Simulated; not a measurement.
**Run report: FeCo, phonon calculation (part 1 of 2)**

The run: phonon calculation of FeCo (Pm-3m, 2 atoms in the cell). Method and program: DFT, LDA, all-electron LAPW, scalar-relativistic; harmonic phonons by finite displacements, spin-polarised.

The structure derives from an entry of the Crystallography Open Database. It belongs to a series of runs on one base structure; here: volume scaled by 0.985. Figures and captions count atoms from 1; the log counts them from 0 in places.

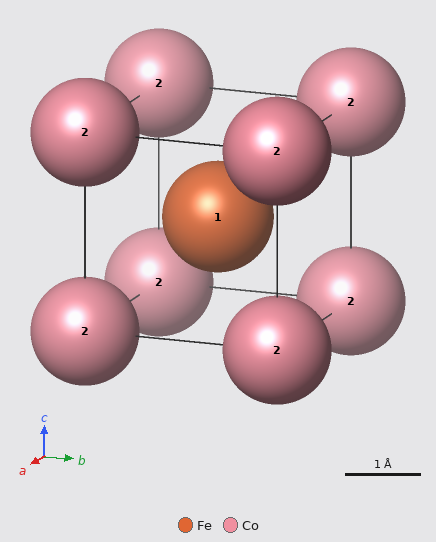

The structure as given in the input (spheres-only view of the cell of the calculation, seen slightly off an axis; atoms are numbered from 1 in the order of the input).

Input file:
```yaml
crystal:
  lattice:
    - [2.75061026259, 0.0, 0.0]
    - [0.0, 2.75061026259, 0.0]
    - [0.0, 0.0, 2.75061026259]
  atoms:
    - { symbol: Fe, position: [0.5, 0.5, 0.5], spin: 2.6 }
    - { symbol: Co, position: [0.0, 0.0, 0.0], spin: 1.8 }
magnetization:
  spin_polarized: true
kpoints:
  mp_grid: { grid: [14, 14, 14] }
scf:
  occupations: { method: fermi_dirac, width: 0.05 }
hamiltonian:
  xc: lda
  pseudopotentials: { kind: all_electron, lapw: { basis_error: 0.001 } }
phonons:
  qmesh: [2, 2, 2]
  qpath:
    path:
      - [0.0, 0.0, 0.0]
      - [0.0, 0.5, 0.0]
      - [0.5, 0.5, 0.0]
      - [0.0, 0.0, 0.0]
      - [0.5, 0.5, 0.5]
      - [0.0, 0.5, 0.0]
      - [0.5, 0.5, 0.5]
      - [0.5, 0.5, 0.0]
    npoints: 6
  temperatures: { t_min: 0, t_max: 1000, t_step: 100 }
```

Run on 2 threads of Intel Xeon (Sapphire Rapids), 64 GiB of memory available, shared host.

Launch command:
```bash
dft run input.yaml --threads 2 --pin off --max-ram 6144MiB --backend cpu --events-out ev --progress --plain --runs-dir out
```

What the program printed:
```
LAPW: plane waves up to 9.777 Å⁻¹, error target 1.0e-3 eV per atom; small_component_spin mean_spin; Fe in spheres of 1.153 Å, 16 of its electrons in bands, Dirac shells []; Co in spheres of 1.158 Å, 17 of its electrons in bands, Dirac shells [] (how accurate: hamiltonian.pseudopotentials.lapw.basis_error, Limitations)
Engine: dft, x86_64-unknown-linux-gnu
Pseudopotentials: kind: all_electron
Pseudopotential: Fe, LAPW, valence charge 16, lapw/all_electron/scalar/gaussian/Fe, Koelling and Harmon's equation, gaussian nucleus
Pseudopotential: Co, LAPW, valence charge 17, lapw/all_electron/scalar/gaussian/Co, Koelling and Harmon's equation, gaussian nucleus
Functional definition: SPW92
  exchange = slater_x
  correlation = pw_c
Crystal: 4 atoms, lattice volume = 41.621 Å³
Basis set: ecut = 364.18817352064536 eV, 657 PW (Γ), FFT grids on a1, a2, a2+a3, exchange–correlation at level 2
Bands: 46, of which v1, the nominal top of the filled ones, is band 33 counted from 1 (32 counted from 0)
Symmetry: 32 space group operations
k-points: 160 of 1372
Non-local potential: Fe, projectors of the file, none
Non-local potential: Co, projectors of the file, none
Initial density: superposition of atomic densities (chi_scale 0.1, normalization cell)
Starting moments: Σ|m| = 8.8 μB on 4 of 4 sites
Initial wavefunctions: plane waves of lowest kinetic energy (no species holds an atomic orbital)
Functional: x = slater, c = lda
iter 1 solved again at ethr=9.43e-5 eV; its pass at ethr=1.00e-1 eV (dr2=6.22e-2 eV) is discarded
SCF iter   1: F=—  HF=-144855.547636 eV  |F-HF|=—  |Δ(HF+E_count)|=         —  Δρ=1.55e-2 (↑6.97e-3 ↓1.55e-2)  dr2=6.25e-2  dr2_m=3.26e-2  M=8.240 μB ∫|m|=8.295 μB  β_m=0.30  ethr=9.43e-5  ⟨swp⟩=3.0  Hψ=108875  notcnv=0
Mixer restart at iter 1: flushing history
preconditioner: auto → Kerker (q_TF=auto, 2.946 Å⁻¹)  [metal: Δε(μ)=0.006 eV  Ē_g=9.501 eV  σ=0.050 eV  W_gap=0.03  n_scr=18 (ndim 8)  ℏωp=33.6 eV  f_vac=0.000  D(μ)=4.98/eV (n_scr^D=68)]
spin=Collinear: Kerker preconditioning applied to the charge; magnetization (m = ρ↑ − ρ↓) channel mixes plain (no charge-response kernel on spin).
SCF iter   2: F=—  HF=-144855.677316 eV  |F-HF|=—  |Δ(HF+E_count)|=         —  Δρ=1.03e-2 (↑7.13e-3 ↓1.03e-2)  dr2=9.31e-3  dr2_m=2.52e-2  M=8.491 μB ∫|m|=8.607 μB  β_m=1.00  ethr=9.43e-5  ⟨swp⟩=2.0  Hψ=42290  notcnv=0
Mixer restart at iter 2: flushing history
SCF iter   3: F=—  HF=-144855.820880 eV  |F-HF|=—  |Δ(HF+E_count)|=   1.44e-1  Δρ=6.43e-3 (↑2.73e-3 ↓6.43e-3)  dr2=2.51e-2  dr2_m=1.68e-3  M=8.550 μB ∫|m|=8.752 μB  β_m=0.30  ethr=7.58e-5  ⟨swp⟩=3.0  Hψ=47571  notcnv=0
SCF iter   4: F=—  HF=-144855.812823 eV  |F-HF|=—  |Δ(HF+E_count)|=   8.06e-3  Δρ=3.45e-3 (↑9.55e-4 ↓3.45e-3)  dr2=3.69e-3  dr2_m=1.28e-3  M=8.561 μB ∫|m|=8.778 μB  β_m=0.35  ethr=3.81e-5  ⟨swp⟩=2.0  Hψ=40766  notcnv=0
SCF iter   5: F=—  HF=-144855.820344 eV  |F-HF|=—  |Δ(HF+E_count)|=         —  Δρ=2.53e-3 (↑7.94e-4 ↓2.53e-3)  dr2=2.74e-3  dr2_m=6.61e-4  M=8.568 μB ∫|m|=8.792 μB  β_m=0.65  ethr=5.59e-6  ⟨swp⟩=2.0  Hψ=40474  notcnv=0
the basis was enlarged: its passes take 1.5 MiB over the memory plan, 2 of 2 planned eigensolver slots
SCF iter   6: F=—  HF=-144855.826294 eV  |F-HF|=—  |Δ(HF+E_count)|=   5.95e-3  Δρ=1.84e-3 (↑5.64e-4 ↓1.84e-3)  dr2=2.59e-3  dr2_m=1.83e-4  M=8.583 μB ∫|m|=8.824 μB  β_m=0.46  ethr=4.16e-6  ⟨swp⟩=2.6  Hψ=40868  notcnv=0
iter 7 solved again at ethr=1.75e-7 eV; its pass at ethr=3.93e-6 eV (dr2=1.16e-4 eV) is discarded
SCF iter   7: F=—  HF=-144855.824801 eV  |F-HF|=—  |Δ(HF+E_count)|=   1.49e-3  Δρ=3.21e-4 (↑3.21e-4 ↓2.33e-4)  dr2=1.16e-4  dr2_m=5.29e-6  M=8.584 μB ∫|m|=8.827 μB  β_m=0.67  ethr=1.75e-7  ⟨swp⟩=2.1  Hψ=69380  notcnv=0
SCF iter   8: F=—  HF=-144855.824840 eV  |F-HF|=—  |Δ(HF+E_count)|=   3.89e-5  Δρ=1.79e-4 (↑1.79e-4 ↓1.44e-4)  dr2=3.06e-5  dr2_m=2.57e-6  M=8.583 μB ∫|m|=8.826 μB  β_m=0.83  ethr=1.75e-7  ⟨swp⟩=2.0  Hψ=40450  notcnv=0
SCF iter   9: F=—  HF=-144855.824849 eV  |F-HF|=—  |Δ(HF+E_count)|=   9.37e-6  Δρ=4.04e-5 (↑3.29e-5 ↓4.04e-5)  dr2=1.25e-6  dr2_m=1.22e-7  M=8.582 μB ∫|m|=8.825 μB  β_m=0.92  ethr=4.63e-8  ⟨swp⟩=2.0  Hψ=40450  notcnv=0
SCF iter  10: F=—  HF=-144855.824849 eV  |F-HF|=—  |Δ(HF+E_count)|=   4.25e-7  Δρ=4.78e-6 (↑2.75e-6 ↓4.78e-6)  dr2=2.42e-8  dr2_m=7.29e-10  M=8.582 μB ∫|m|=8.825 μB  β_m=0.96  ethr=1.90e-9  ⟨swp⟩=2.0  Hψ=40450  notcnv=0
SCF iter  11: F=—  HF=-144855.824849 eV  |F-HF|=—  |Δ(HF+E_count)|=   1.05e-7  Δρ=3.75e-6 (↑1.37e-6 ↓3.75e-6)  dr2=1.43e-8  dr2_m=5.96e-10  M=8.582 μB ∫|m|=8.825 μB  β_m=0.97  ethr=3.67e-11  ⟨swp⟩=2.8  Hψ=41018  notcnv=0
SCF iter  12: F=—  HF=-144855.824849 eV  |F-HF|=—  |Δ(HF+E_count)|=   2.88e-9  Δρ=1.27e-6 (↑4.11e-7 ↓1.27e-6)  dr2=1.60e-9  dr2_m=7.87e-11  M=8.582 μB ∫|m|=8.825 μB  β_m=0.98  ethr=2.17e-11  ⟨swp⟩=2.0  Hψ=40450  notcnv=0
SCF iter  13: F=—  HF=-144855.824849 eV  |F-HF|=—  |Δ(HF+E_count)|=  7.86e-10  Δρ=1.52e-7 (↑1.52e-7 ↓7.33e-8)  dr2=2.41e-11  dr2_m=1.43e-12  M=8.582 μB ∫|m|=8.825 μB  β_m=0.83  ethr=2.42e-12  ⟨swp⟩=2.0  Hψ=40450  notcnv=0
SCF iter  14: F=-144855.824849 eV  HF=-144855.824849 eV  |F-HF|=6.11e-10  |Δ(HF+E_count)|=  2.91e-11  Δρ=4.72e-7 (↑8.98e-8 ↓4.72e-7)  dr2=1.83e-10  dr2_m=1.41e-11  M=8.582 μB ∫|m|=8.825 μB  ethr=2.20e-12 (applied; sched 1.00e-12)  ⟨swp⟩=2.0  Hψ=40450  notcnv=0
SCF 1 converged in 14 iterations: F = -144855.824849 eV  dr2 = 1.83e-10
phonons: the bands overlap, so this run is a metal and interpolates without the dipole-dipole term. If the crystal is really an insulator or semiconductor, its LO-TO splitting is missing
Symmetry: 2 space group operations
k-points: 400 of 1372 (time reversal used)
Initial density: handed on by an earlier stage of this run
Starting moments: Σ|m| = 8.8 μB on 4 of 4 sites; this step starts from the density that it was given
Initial wavefunctions: plane waves of lowest kinetic energy (no species holds an atomic orbital; no wavefunctions were taken with the density)
iter 1 solved again at ethr=8.59e-7 eV; its pass at ethr=1.00e-1 eV (dr2=5.67e-4 eV) is discarded
SCF iter   1: F=—  HF=-144855.824578 eV  |F-HF|=—  |Δ(HF+E_count)|=         —  Δρ=5.01e-4 (↑2.65e-4 ↓5.01e-4)  dr2=5.63e-4  dr2_m=5.67e-6  M=8.582 μB ∫|m|=8.825 μB  β_m=0.30  ethr=8.59e-7  ⟨swp⟩=4.1  Hψ=310023  notcnv=0
preconditioner: auto → Kerker (q_TF=auto, 2.946 Å⁻¹)  [metal: Δε(μ)=0.001 eV  Ē_g=9.535 eV  σ=0.050 eV  W_gap=0.00  n_scr=18 (ndim 8)  ℏωp=33.6 eV  f_vac=0.000  D(μ)=3.47/eV (n_scr^D=38)]
spin=Collinear: Kerker preconditioning applied to the charge; magnetization (m = ρ↑ − ρ↓) channel mixes plain (no charge-response kernel on spin).
SCF iter   2: F=—  HF=-144855.824510 eV  |F-HF|=—  |Δ(HF+E_count)|=   6.74e-5  Δρ=3.94e-4 (↑2.16e-4 ↓3.94e-4)  dr2=3.65e-4  dr2_m=3.22e-6  M=8.582 μB ∫|m|=8.825 μB  β_m=0.65  ethr=8.54e-7  ⟨swp⟩=2.0  Hψ=101082  notcnv=0
SCF iter   3: F=—  HF=-144855.824473 eV  |F-HF|=—  |Δ(HF+E_count)|=   3.74e-5  Δρ=5.43e-4 (↑1.43e-4 ↓5.43e-4)  dr2=4.24e-4  dr2_m=1.60e-5  M=8.582 μB ∫|m|=8.824 μB  β_m=0.40  ethr=5.52e-7  ⟨swp⟩=2.0  Hψ=101086  notcnv=0  recentre
iter 4 solved again at ethr=3.62e-8 eV; its pass at ethr=5.52e-7 eV (dr2=2.39e-5 eV) is discarded
SCF iter   4: F=—  HF=-144855.824397 eV  |F-HF|=—  |Δ(HF+E_count)|=   7.58e-5  Δρ=1.04e-4 (↑6.00e-5 ↓1.04e-4)  dr2=2.39e-5  dr2_m=4.21e-7  M=8.582 μB ∫|m|=8.825 μB  β_m=0.49  ethr=3.62e-8  ⟨swp⟩=2.0  Hψ=173361  notcnv=0
SCF iter   5: F=—  HF=-144855.824397 eV  |F-HF|=—  |Δ(HF+E_count)|=   1.89e-8  Δρ=1.61e-4 (↑4.50e-5 ↓1.61e-4)  dr2=2.57e-5  dr2_m=1.37e-6  M=8.582 μB ∫|m|=8.825 μB  β_m=0.31  ethr=3.62e-8  ⟨swp⟩=2.0  Hψ=101079  notcnv=0
SCF iter   6: F=—  HF=-144855.824392 eV  |F-HF|=—  |Δ(HF+E_count)|=   5.47e-6  Δρ=5.08e-5 (↑1.78e-5 ↓5.08e-5)  dr2=2.64e-6  dr2_m=1.52e-7  M=8.582 μB ∫|m|=8.825 μB  β_m=0.22  ethr=3.62e-8  ⟨swp⟩=2.0  Hψ=101082  notcnv=0
SCF iter   7: F=—  HF=-144855.824391 eV  |F-HF|=—  |Δ(HF+E_count)|=   5.99e-7  Δρ=1.07e-5 (↑8.37e-6 ↓1.07e-5)  dr2=1.30e-7  dr2_m=1.14e-8  M=8.582 μB ∫|m|=8.825 μB  β_m=0.27  ethr=3.99e-9  ⟨swp⟩=2.0  Hψ=101079  notcnv=0
SCF iter   8: F=—  HF=-144855.824391 eV  |F-HF|=—  |Δ(HF+E_count)|=   2.12e-8  Δρ=7.30e-6 (↑5.68e-6 ↓7.30e-6)  dr2=4.96e-8  dr2_m=5.34e-9  M=8.582 μB ∫|m|=8.825 μB  β_m=0.49  ethr=1.96e-10  ⟨swp⟩=2.0  Hψ=101082  notcnv=0
SCF iter   9: F=—  HF=-144855.824391 eV  |F-HF|=—  |Δ(HF+E_count)|=   5.21e-9  Δρ=1.98e-6 (↑1.60e-6 ↓1.98e-6)  dr2=5.27e-9  dr2_m=1.79e-10  M=8.582 μB ∫|m|=8.825 μB  β_m=0.64  ethr=7.52e-11  ⟨swp⟩=2.0  Hψ=101082  notcnv=0
SCF iter  10: F=-144855.824391 eV  HF=-144855.824391 eV  |F-HF|=2.62e-10  |Δ(HF+E_count)|=  9.90e-10  Δρ=3.67e-7 (↑3.67e-7 ↓3.11e-7)  dr2=1.96e-10  dr2_m=8.54e-12  M=8.582 μB ∫|m|=8.825 μB  ethr=7.99e-12  ⟨swp⟩=2.0  Hψ=101084  notcnv=0
SCF 2 converged in 10 iterations: F = -144855.824391 eV  dr2 = 1.96e-10
[... from here on the iterations of each SCF are left out, up to the last one ...]
preconditioner: auto → Kerker (q_TF=auto, 2.946 Å⁻¹)  [metal: Δε(μ)=0.000 eV  Ē_g=9.535 eV  σ=0.050 eV  W_gap=0.00  n_scr=18 (ndim 8)  ℏωp=33.6 eV  f_vac=0.000  D(μ)=3.47/eV (n_scr^D=38)]
spin=Collinear: Kerker preconditioning applied to the charge; magnetization (m = ρ↑ − ρ↓) channel mixes plain (no charge-response kernel on spin).
SCF 3 converged in 10 iterations: F = -144855.824377 eV  dr2 = 2.09e-10
Basis set: ecut = 364.18817352064536 eV, 677 PW (Γ), exchange–correlation at level 2
k-points: 144 of 1372
preconditioner: auto → Kerker (q_TF=auto, 2.946 Å⁻¹)  [metal: Δε(μ)=0.007 eV  Ē_g=9.553 eV  σ=0.050 eV  W_gap=0.03  n_scr=16 (ndim 8)  ℏωp=33.6 eV  f_vac=0.000  D(μ)=4.98/eV (n_scr^D=60)]
spin=Collinear: Kerker preconditioning applied to the charge; magnetization (m = ρ↑ − ρ↓) channel mixes plain (no charge-response kernel on spin).
the basis was enlarged: its passes take 1.5 MiB over the memory plan, 2 of 2 planned eigensolver slots
SCF 4 converged in 14 iterations: F = -144855.824849 eV  dr2 = 4.99e-12
k-points: 372 of 1372 (time reversal used)
preconditioner: auto → Kerker (q_TF=auto, 2.946 Å⁻¹)  [metal: Δε(μ)=0.005 eV  Ē_g=9.587 eV  σ=0.050 eV  W_gap=0.03  n_scr=16 (ndim 8)  ℏωp=33.6 eV  f_vac=0.000  D(μ)=3.47/eV (n_scr^D=38)]
spin=Collinear: Kerker preconditioning applied to the charge; magnetization (m = ρ↑ − ρ↓) channel mixes plain (no charge-response kernel on spin).
SCF 5 converged in 16 iterations: F = -144855.824411 eV  dr2 = 8.33e-11
preconditioner: auto → Kerker (q_TF=auto, 2.946 Å⁻¹)  [metal: Δε(μ)=0.006 eV  Ē_g=9.587 eV  σ=0.050 eV  W_gap=0.03  n_scr=16 (ndim 8)  ℏωp=33.6 eV  f_vac=0.000  D(μ)=3.47/eV (n_scr^D=38)]
spin=Collinear: Kerker preconditioning applied to the charge; magnetization (m = ρ↑ − ρ↓) channel mixes plain (no charge-response kernel on spin).
SCF 6 converged in 15 iterations: F = -144855.824369 eV  dr2 = 1.70e-10
Basis set: ecut = 364.18817352064536 eV, 645 PW (Γ), FFT grids on a1, a2, 2a1−a2+a3, exchange–correlation at level 2
Symmetry: 96 space group operations
k-points: 60 of 1372
preconditioner: auto → Kerker (q_TF=auto, 2.946 Å⁻¹)  [metal: Δε(μ)=0.007 eV  Ē_g=9.478 eV  σ=0.050 eV  W_gap=0.03  n_scr=14 (ndim 8)  ℏωp=33.6 eV  f_vac=0.000  D(μ)=4.98/eV (n_scr^D=64)]
spin=Collinear: Kerker preconditioning applied to the charge; magnetization (m = ρ↑ − ρ↓) channel mixes plain (no charge-response kernel on spin).
the basis was enlarged: its passes take 1.5 MiB over the memory plan, 2 of 2 planned eigensolver slots
SCF 7 converged in 14 iterations: F = -144855.824849 eV  dr2 = 3.97e-12
Symmetry: 8 space group operations
```

Run time: the LDA phonon run behind this took 38 min (wall time) on 2 threads of Intel Xeon Platinum 8488C (Sapphire Rapids). The machine was shared with other jobs. The program was a development build.
